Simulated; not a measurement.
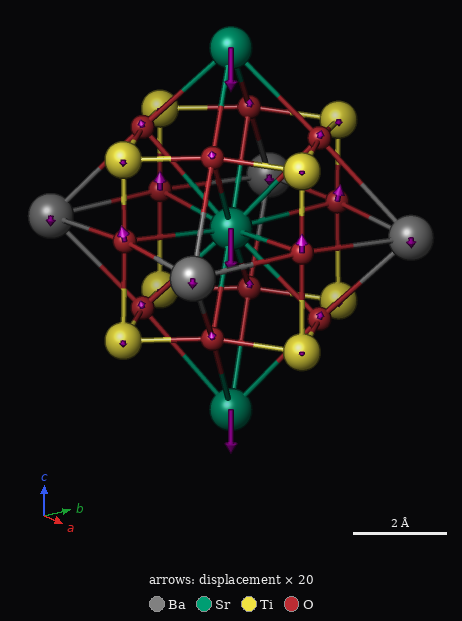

This is a relaxation of solid Ba2SrTi3O9 (set up in Cmm2). The starting structure is drawn; purple arrows show the displacements, magnified 20 times.

A ball-and-stick model of the atoms within 4.2 Å of the atom that moves most (axes of the conventional cell (2 times the calculation's cell)), seen from a free direction. Lengths and directions refer to the drawn axes.

Case: the database's cell, atoms relaxed.

Level of theory: DFT r2SCAN, scalar-relativistic, plane waves, PAW. Settings: plane-wave cutoff 500 eV; k-point mesh 6 × 6 × 8; occupations gaussian; smearing width 0.02 eV; no spin polarisation; atoms relaxed in a fixed cell; force threshold 0.01 eV/Å; at most 40 steps.

**Which element moves most?**

Strontium: up to 0.051 Å, against 0.022 Å for oxygen.

**Describe the change and its energy.**

After 3 accepted moves (5 points after the start) the energy has fallen by 14.1 meV per cell of the calculation. The largest force component goes from 0.31 to 0.0093 eV/Å. The line search rejected the trial step at point 1 of the run, counted from 0. 1 step only repeated the SCF at the same geometry. The Sr atom moves most: 0.051 Å along −c. Largest moves by element: Sr 0.051 Å, O 0.022 Å, Ba 0.012 Å, Ti 0.008 Å. The lattice vectors keep their values. Near-neighbour distances that change, for instance: O–Sr 2.933 → 2.980 Å, O–Sr 2.745 → 2.705 Å, O–Ti 2.253 → 2.281 Å, O–Ti 1.845 → 1.817 Å. Bond angles that change, for instance: Sr–O–Sr 173.3° → 170.3°. The space group stays Cmm2 (No. 35).

Time and hardware: the r2SCAN relaxation behind this (15 atoms in its input) took 9.8 min of wall time on 4 threads of Intel Xeon at 2.5 GHz (Skylake/Cascade Lake), with a peak memory of 1.8 GiB. The command was `dft run input.yaml --threads 4 --pin off --max-ram 10240MiB --backend cpu --events-out ev --progress --plain --runs-dir out`. The host was shared with other jobs. The program was a development build.
